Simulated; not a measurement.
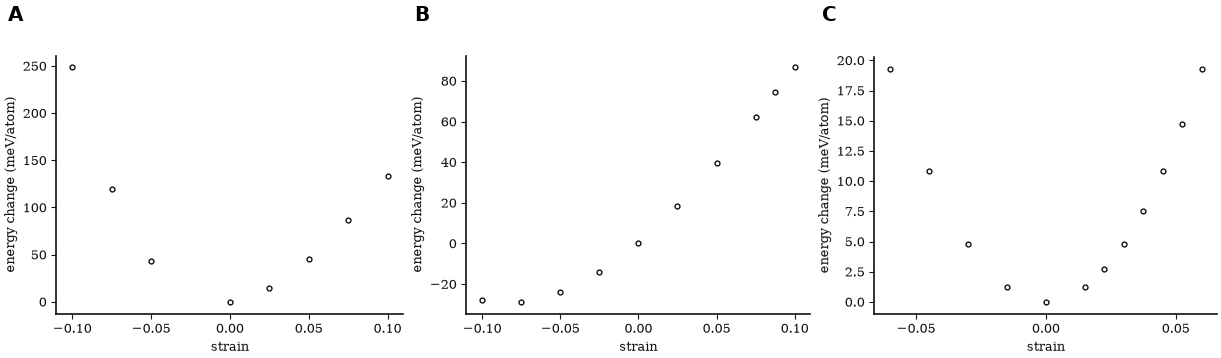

Each panel shows the energy change against strain for one of these solids: Sn, I4/mmm (No. 139), 29.5 Å³/atom, strain pattern [0, 0, 1, 0, 0, 0]; W, Pm-3n (No. 223), 16.1 Å³/atom, strain pattern [0, 0, 0, 1, 0, 0]; ZrS, Fm-3m (No. 225), 18.1 Å³/atom, strain pattern [0, 1, 0, 0, 0, 0].

Method: homogeneous strain of a crystal along one Voigt pattern with engineering shear, fractional coordinates fixed, by plane-wave density functional theory with PAW datasets, free energies less that of the undisturbed cell, pressure positive in compression; scalar-relativistic. Level: r2SCAN, no spin polarisation.

### Match the panels to the solids.

A is ZrS (energy change from 0 meV/atom to 249 meV/atom); B is Sn (energy change from −29 meV/atom to 87 meV/atom); C is W (energy change from 0.00 meV/atom to 19.30 meV/atom).

For Sn, limits of the calculation: reference crystal is not relaxed.

For ZrS, limits of the calculation: reference crystal is not relaxed.

Time and hardware: 26 of the runs behind this (r2SCAN single point) needed 46 s to 2.1 min of wall time each (median 84 s), on 1 to 2 threads of AMD EPYC (Zen 3) or Intel Xeon at 2.5 GHz (Skylake/Cascade Lake). The hosts were shared with other jobs. The program was a development build.
